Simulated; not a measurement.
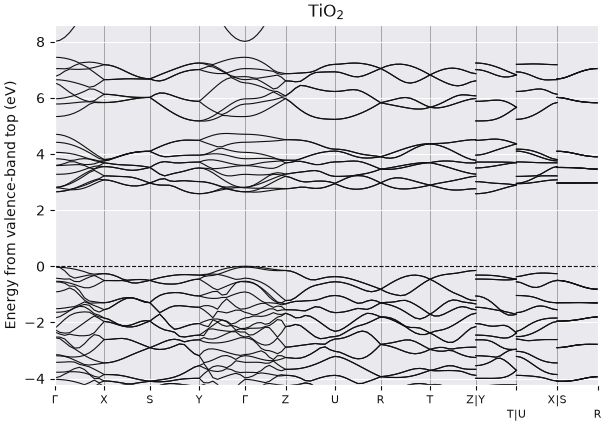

Band structure. Energies are counted from the top of the valence band.

### Which Bravais lattice do the labels of the path belong to?

A primitive orthorhombic lattice: the path Γ–X–S–Y–Γ–Z–U–R–T–Z|Y–T|U–X|S–R runs through the special points of its Brillouin zone.

System: TiO$_{2}$, space group Pbcn (No. 60), 12 atoms in the cell; a = 4.55 Å, b = 5.52 Å, c = 4.91 Å, α = 90.00°, β = 90.00°, γ = 90.00°.

Method: PBEsol, built-in PAW, no spin polarisation, no spin-orbit coupling, 6×5×6 k mesh, 420 eV cutoff, Fermi-Dirac smearing of 0.05 eV.

### Read off the fundamental gap and say whether it is direct.

The bands leave a gap. The gap along this path is 2.58 eV and indirect, from the valence-band top at Γ to the conduction-band bottom at Y; the smallest direct gap is 2.65 eV, at Γ. At Γ the lowest conduction band lies only 0.07 eV higher.

### How much do the top valence band and the lowest conduction band disperse along the path?

The top valence band spans 0.8 eV and the lowest conduction band 0.5 eV.

### What are the direct gaps at S, Y and U?

The direct gaps are 3.47 eV at S, 2.90 eV at Y and 3.31 eV at U.

### How many bands meet at the valence-band top?

The top valence level at Γ is a single band, not degenerate (spin aside). The next level lies only 0.03 eV lower.

The PAW data sets were made with another functional. LDA, GGA and most meta-GGA functionals understate gaps. The cell is at −3 GPa in this functional. The usual form of TiO2 is rutile or anatase. In reduced coordinates of the cell that was run, X is (−0.5, 0, 0), S is (−0.5, 0, −0.5), Y is (0, 0, −0.5), Z is (0, −0.5, 0), U is (−0.5, −0.5, 0), R is (−0.5, −0.5, −0.5) and T is (0, −0.5, −0.5).

The PBEsol band structure behind this (12 atoms in its input) took 17 s of wall time on 4 threads of Arm Neoverse V1, with a peak memory of 0.86 GiB. Command: `dft run input.yaml --threads 4 --pin off --max-ram 11264MiB --backend cpu --events-out ev --progress --plain --runs-dir out`. The host was shared with other jobs. The program was a development build.
